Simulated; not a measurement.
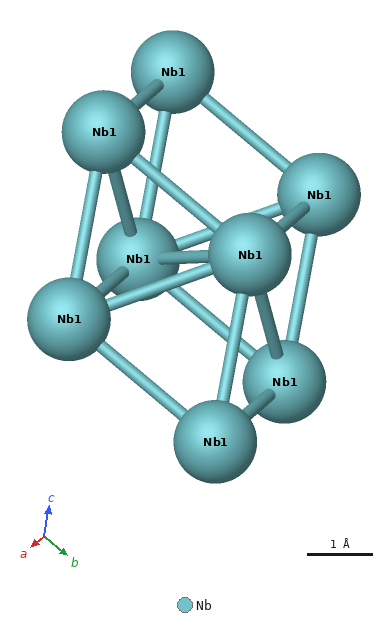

Fig. 1: The structure as given in the input (ball-and-stick view of the reduced cell, seen slightly off an axis; atoms are numbered from 1 in the order of the input).

# Band-structure calculation of Nb

System: Nb (1 atom in the cell).
Method: DFT, LDA, all-electron LAPW, scalar-relativistic, no spin polarisation.

The structure derives from an entry of the Crystallography Open Database. It belongs to a series of runs on one base structure; here: equal xx and yy strain of -1 %. Figures and captions count atoms from 1; the log counts them from 0 in places.

## Output
```
LAPW: plane waves up to 7.594 Å⁻¹, error target 5.0e-4 eV per atom; small_component_spin mean_spin; Nb in spheres of 1.481 Å, 29 of its electrons in bands, Dirac shells [] (how accurate: hamiltonian.pseudopotentials.lapw.basis_error, Limitations)
Engine: dft, x86_64-unknown-linux-gnu
Pseudopotentials: kind: all_electron
Pseudopotential: Nb, LAPW, valence charge 29, lapw/all_electron/scalar/gaussian/Nb, Koelling and Harmon's equation, gaussian nucleus
Functional definition: SPW92
  exchange = slater_x
  correlation = pw_c
Crystal: 1 atoms, lattice volume = 18.545 Å³
Basis set: ecut = 219.71532563838937 eV, 137 PW (Γ), exchange–correlation at level 2
Bands: 19, of which v1, the nominal top of the filled ones, is band 15 counted from 1 (14 counted from 0)
Symmetry: 16 space group operations
Space group: I4/mmm (ITA 139), of the structure as read, at distance tolerance 2.6e-5 Å
k-points: 196 of 2197
Non-local potential: Nb, projectors of the file, none
Initial density: superposition of atomic densities (chi_scale 0.1, normalization cell)
Initial wavefunctions: plane waves of lowest kinetic energy (no species holds an atomic orbital)
Functional: x = slater, c = lda
iter 1 solved again at ethr=5.97e-4 eV; its pass at ethr=1.00e-1 eV (dr2=1.73e-1 eV) is discarded
SCF iter   1: F=—  HF=-103836.312335 eV  |F-HF|=—  |Δ(HF+E_count)|=         —  Δρ=3.87e-2  dr2=1.74e-1  ethr=5.97e-4  ⟨swp⟩=2.6  Hψ=23050  notcnv=0
preconditioner: auto → none  [metal: Δε(μ)=0.004 eV  Ē_g=7.526 eV  σ=0.030 eV  W_gap=0.03  n_scr=8 (ndim 8)  ℏωp=19.3 eV  f_vac=0.000  D(μ)=1.77/eV (n_scr^D=14)  sad-step TF]
SCF iter   2: F=—  HF=-103835.805912 eV  |F-HF|=—  |Δ(HF+E_count)|=   5.06e-1  Δρ=1.70e-2  dr2=4.03e-2  ethr=5.97e-4  ⟨swp⟩=2.5  Hψ=11586  notcnv=0
SCF iter   3: F=—  HF=-103835.782104 eV  |F-HF|=—  |Δ(HF+E_count)|=         —  Δρ=6.11e-3  dr2=5.60e-3  ethr=1.39e-4  ⟨swp⟩=2.0  Hψ=10669  notcnv=0
the basis was enlarged: its passes take 589.0 KiB over the memory plan, 1 of 1 planned eigensolver slots
iter 4 solved again at ethr=2.55e-7 eV; its pass at ethr=1.93e-5 eV (dr2=7.40e-5 eV) is discarded
SCF iter   4: F=—  HF=-103835.781186 eV  |F-HF|=—  |Δ(HF+E_count)|=   9.18e-4  Δρ=6.62e-4  dr2=7.37e-5  ethr=2.55e-7  ⟨swp⟩=2.0  Hψ=18092  notcnv=0
SCF iter   5: F=—  HF=-103835.781173 eV  |F-HF|=—  |Δ(HF+E_count)|=   1.32e-5  Δρ=4.64e-5  dr2=3.82e-7  ethr=2.54e-7  ⟨swp⟩=2.0  Hψ=10710  notcnv=0
SCF iter   6: F=-103835.781173 eV  HF=-103835.781173 eV  |F-HF|=1.16e-9  |Δ(HF+E_count)|=   1.86e-8  Δρ=1.09e-6  dr2=1.08e-10  ethr=1.32e-9  ⟨swp⟩=2.7  Hψ=10861  notcnv=0
SCF 1 converged in 6 iterations: F = -103835.781173 eV  dr2 = 1.08e-10
```

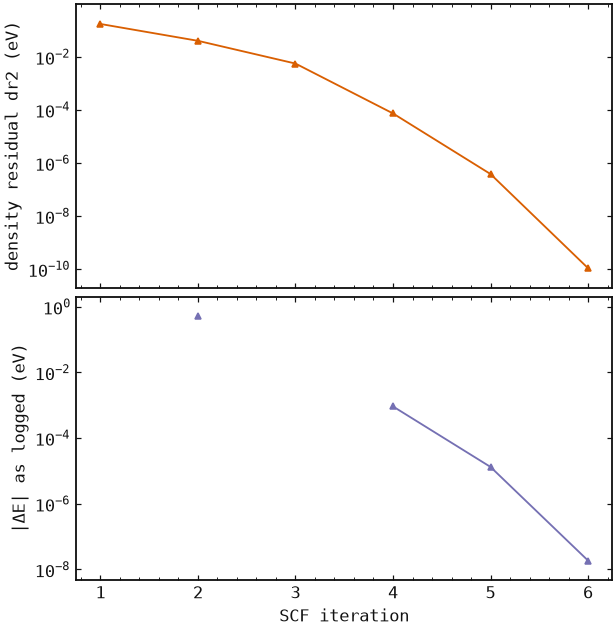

Fig. 2: Convergence of the self-consistent field: density residual dr2 and size of the energy change against the SCF iteration. The residual falls at every step.

```
NSCF: frozen V_eff on 41 k-points
SCF converged after 6 iterations
Free energy (F): -103835.781173 eV
Harris-Foulkes:  -103835.781173 eV  (|F-HF|=1.16e-9)
Internal energy: -103835.776202 eV  (E = F + TS)
E sigma→0 (E₀):  -103835.778688 eV
Entropy (-TS):   -0.004971 eV (-4.971 meV/atom)
Fermi energy:    19.336196 eV
--- Per-component energies (eV) ---
  E_band       = -3720.663326
  E_kinetic    = 107392.632553
  E_xc         = -3128.383678
  E_electrostatic = -208100.025077  (all electrons and nuclei)
  E_smearing   = -0.004971  (= −TS)
  E_closure    = 0.000000  (closes the sum)
  E_atoms      = -103824.909646  (free atoms, spherical and without spin; not in F)
  Σ components = -103835.781173   (vs F -103835.781173, Δ=0.00e0)
  Basis errors (estimates in eV, not in F): energy 9.5e-5 per atom: plane waves 8.0e-5 (4.1e-5 summed), levels above the bands 8.4e-165, relativity 2.7e-9, radial functions 1.5e-5, core shells 4.3e-8; eigenvalues (radial functions only) 2.8e-6; not estimated: angular momenta, meshes, grids; target (lapw.basis_error) 5.0e-4; muffin-tin radii Nb 1.481 Å
--- Forces (eV/Å), atoms counted from 1 ---
  atom   1  Nb    -0.00000000     0.00000000     0.00000000
  max |Σ_I F_I| component: 3.94e-31 eV/Å
--- Stress (GPa, compression-positive) ---
       -8.317021       0.000000       0.000000
        0.000000      -8.317021       0.000000
        0.000000       0.000000      -5.263492
  P = ⅓ Tr σ = -7.2992 GPa (-72.992 kbar)
--- Band table (eV; the first three rows and the last of 196) ---
  k-point 0: bands = ["-322.9699", "-322.9699", "-322.9680", "-173.2317", "-173.2284", "-173.2142", "-173.2142", "-173.2141", "-35.2525", "-10.6744", "-10.6735", "-10.6735", "13.1356", "19.3576", "19.4767", "19.4767", "21.9742", "22.1333", "31.1942"]
  k-point 1: bands = ["-322.9699", "-322.9699", "-322.9680", "-173.2317", "-173.2284", "-173.2142", "-173.2142", "-173.2141", "-35.2409", "-10.7503", "-10.6840", "-10.6824", "13.3585", "19.2571", "19.5090", "19.5789", "21.8893", "22.0390", "31.6374"]
  k-point 2: bands = ["-322.9699", "-322.9699", "-322.9680", "-173.2317", "-173.2284", "-173.2142", "-173.2142", "-173.2141", "-35.2086", "-10.9588", "-10.7115", "-10.7071", "13.9690", "18.8949", "19.7149", "19.8035", "21.7720", "21.8888", "32.6044"]
  k-point 195: bands = ["-322.9699", "-322.9699", "-322.9680", "-173.2317", "-173.2284", "-173.2142", "-173.2142", "-173.2141", "-34.9835", "-11.8179", "-11.1396", "-11.0948", "15.3562", "16.1081", "22.2115", "23.7674", "24.5824", "25.5121", "30.2167"]
```

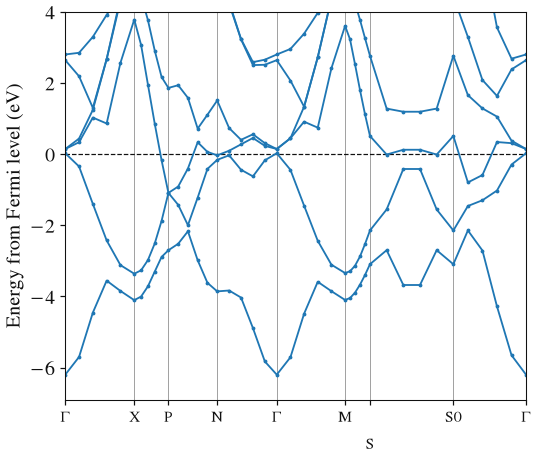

Fig. 3: Band structure along Γ–X–P–N–Γ–M–S–S0–Γ, with energies from the Fermi level. Bands cross the Fermi level: a metal at this level of theory.

This output came from the following input.

## Input file
```yaml
crystal:
  lattice:
    - [0.0, 2.09385, 2.115]
    - [2.09385, 0.0, 2.115]
    - [2.09385, 2.09385, 0.0]
  atoms:
    - { symbol: Nb, position: [0.0, 0.0, 0.0] }
kpoints:
  mp_grid: { grid: [13, 13, 13] }
  band_path:
    path:
      - [0.0, 0.0, 0.0]
      - [0.0, 0.5, 0.5]
      - [0.25, 0.75, 0.5]
      - [0.0, 0.5, 0.0]
      - [0.0, 0.0, 0.0]
      - [0.5, 0.5, 0.0]
      - [0.3725125, 0.6274875, 0.0]
      - [-0.3725125, 0.3725125, 0.0]
      - [0.0, 0.0, 0.0]
    npoints: 5
scf:
  occupations: { method: fermi_dirac, width: 0.03 }
hamiltonian:
  xc: lda
  pseudopotentials: { kind: all_electron, lapw: { basis_error: 0.0005 } }
output:
  forces: true
  stress: true
  eigenvalues: true
```

Run as:
```bash
dft run input.yaml --threads 1 --pin off --max-ram 3072MiB --backend cpu --events-out ev --progress --plain --runs-dir out
```

## Summary

| quantity | value |
| --- | --- |
| outcome | converged |
| space group (tolerance 0.01 Å) | I4/mmm (139) |
| electrons in bands | 29 |
| free energy | −103835.7812 eV |
| Fermi energy | 19.336 eV |
| pressure | −7.30 GPa |
| electronic character | metal |
| largest force (length of the vector) | under 0.001 eV/Å |
| hardware | 1 thread of Intel Xeon (Sapphire Rapids), 64 GiB of memory available, shared host |
| wall time | 12 s |
| peak memory | 0.42 GiB |

## Notes

The cell is under a tension of 7.3 GPa at this level, so it is not at its volume of zero pressure.
